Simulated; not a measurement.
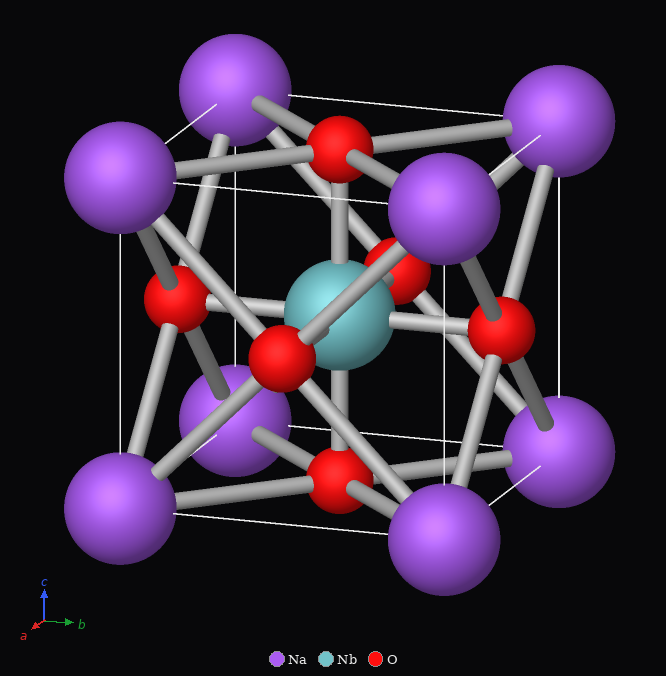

Shown here is a ball-and-stick view of the crystal, taken slightly off an axis. The conventional unit cell is drawn as a box.

Question: What composition does the cell have?

Answer: NaNbO$_{3}$. The cell holds 1 Na, 1 Nb, 3 O, counting shared atoms by their share.

Question: To which lattice type does it belong?

Answer: Primitive cubic.

Question: What space-group symmetry does the structure have?

Answer: Pm-3m (No. 221), with Na on 1a, Nb on 1b and O on 3c.

Question: How far does the bonding extend?

Answer: The bonds build a three-dimensional framework.

The structure was taken from a structure as deposited in the Crystallography Open Database. Earlier steps of the study may have refined or changed the cell and positions. It went into a calculation with the program.

Time and hardware: the PBE single point with spin-orbit coupling behind this (5 atoms in its input) took 30 s of wall time on one thread of Intel Xeon Platinum 8488C (Sapphire Rapids). The host was shared, so the time is rough. The program was a development build.
